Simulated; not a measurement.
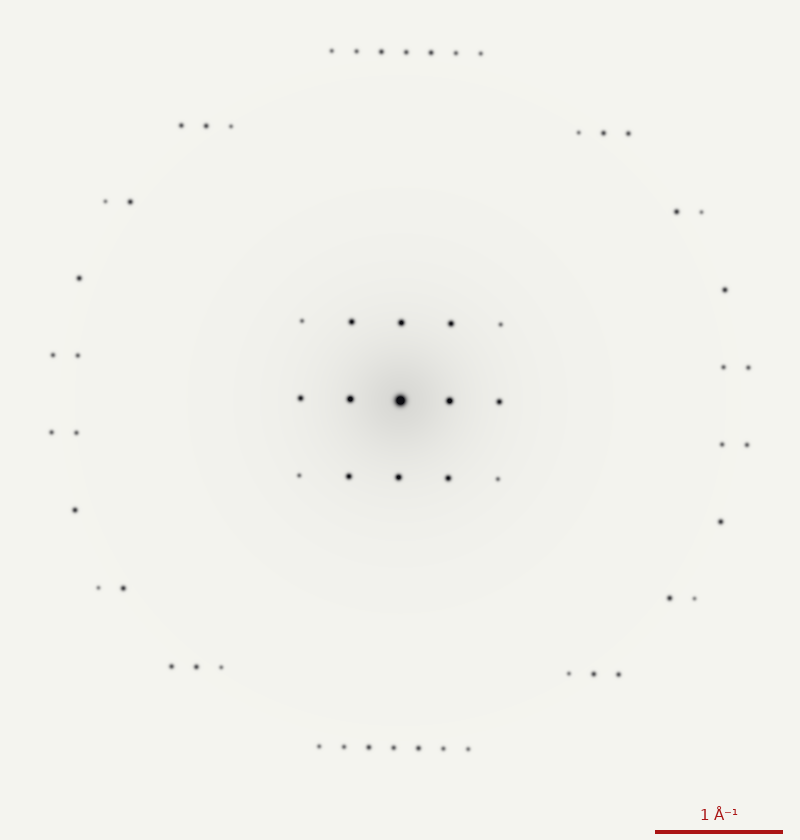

Wide-angle electron diffraction pattern, simulated kinematically at 60 kV (λ = 0.0487 Å, B = 0.2 Å², logarithmic intensity scale). The centre holds the zero-order Laue zone; the ring outside it is the first higher-order Laue zone that is excited.

Q: Measure the ring and find the spacing of the reciprocal-lattice layers along the beam.

A: The ring radius is about 2.7 Å⁻¹, so H ≈ λG²/2 is about 0.18 Å⁻¹, and 1/H, about 5.7 Å, is the shortest lattice translation along the beam.

The crystal is Hg, space group P6_3/mmc (No. 194), a = 3.28 Å, c = 5.10 Å (hexagonal axes), seen along [210]. Structure: the end point of a relaxation with DFT PBEsol, scalar-relativistic, plane waves, PAW.

Q: What symmetry do the zero layer and the whole pattern have?

A: Zero layer: 2mm. With the outer ring, and with Friedel's law holding in this kinematic picture: 2mm.

Run time: the PBEsol cell relaxation behind this (2 atoms in its input) took 55 s on one thread (processor not recorded). The program was a development build.
